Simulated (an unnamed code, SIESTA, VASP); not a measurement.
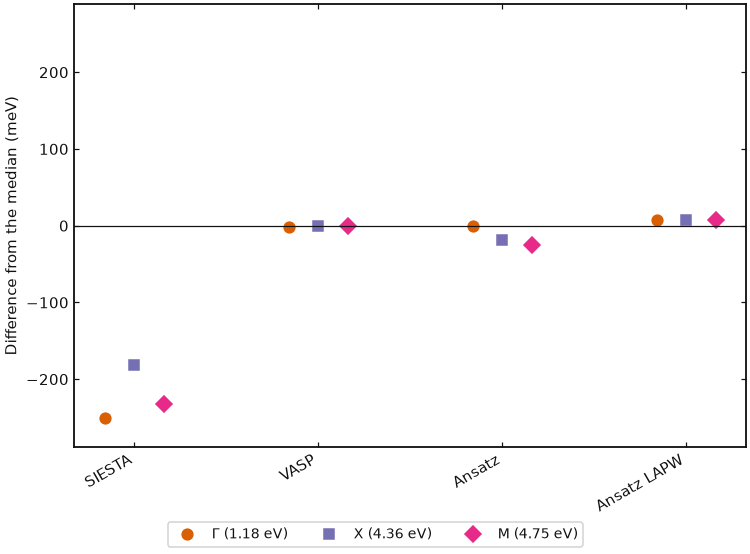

Lowest conduction level at each named k point, counted from the valence-band top at Γ, for rutile-type SnO2, space group P4_2/mnm, 6 atoms in the cell; a = 4.738 Å, c = 3.187 Å (tetragonal axes). Four runs by three programs used PBEsol (no spin polarisation, no spin-orbit coupling) on the same cell and 6×6×8 k mesh. The plot shows each result less the median of the plane-wave and all-electron runs, which the legend gives. The cell is at 5 GPa in VASP.

Question: How well do the programs agree?

Answer: The plane-wave and all-electron programs (VASP, the unnamed code and unnamed-code LAPW) agree within 34 meV at these points. SIESTA departs by up to −251 meV (at Γ).

```csv
program,kind,valence electrons,Γ (eV),X (eV),M (eV)
SIESTA,local basis,52,0.928,4.178,4.521
VASP,plane waves,52,1.177,4.360,4.754
unnamed code,plane waves,52,1.179,4.342,4.729
unnamed-code LAPW,all-electron,–,1.187,4.367,4.762
```

Settings. PseudoDojo 0.4 standard (PBEsol files), Fermi-Dirac smearing of 0.05 eV (SIESTA). VASP PAW PBE potentials, release 64 (Sn_d, O), 520 eV cutoff, Fermi-Dirac smearing of 0.05 eV (VASP). PseudoDojo standard (PBEsol files), 1143 eV cutoff, Fermi-Dirac smearing of 0.05 eV (unnamed code). all-electron LAPW, Fermi-Dirac smearing of 0.05 eV (unnamed code).

LDA, GGA and most meta-GGA functionals understate gaps. VASP: the PAW data sets were made with another functional. SIESTA: the basis of atomic orbitals isn't converged, which shifts gaps and empty levels.

Wall times with 6 atoms in the input: PBEsol single point in the unnamed code, 26 s on 4 threads; PBEsol band structure in the unnamed code, 52 s on 2 threads. The hosts were shared, and the unnamed code was a development build.
